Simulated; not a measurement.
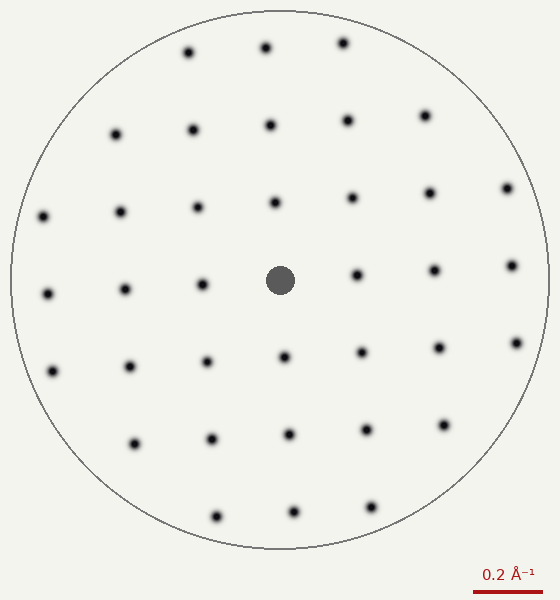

Simulated LEED pattern at 140 eV and normal incidence, from the upper face of a slab model. Spot positions follow from the surface net; brightness is a rough single-scattering estimate from the outer layers, good only for telling present from absent.

**What surface net do the spots show?**

The spots form a square reciprocal net with shortest vectors 0.227 and 0.227 Å⁻¹ at 90.0°. The primitive real-space mesh has edges 4.40 and 4.40 Å at 90.0° (or its supplement) and area 19.4 Å².

The slab has composition AlSb (8 atoms a cell, 11.0 Å thick). Structure: coordinates from a relaxation in a fixed cell with DFT PBE, scalar-relativistic, plane waves, PAW.

**Which atoms form the outermost layer?**

The highest atoms of the upper face (within 0.6 Å of the top) are Sb; the spot positions alone do not show this.

Run time: the PBE relaxation behind this (8 atoms in its input) took 2.5 min of wall time on one thread of Arm Neoverse V2, with a peak memory of 0.66 GiB. The host was shared, so the time is rough. The program was a development build.
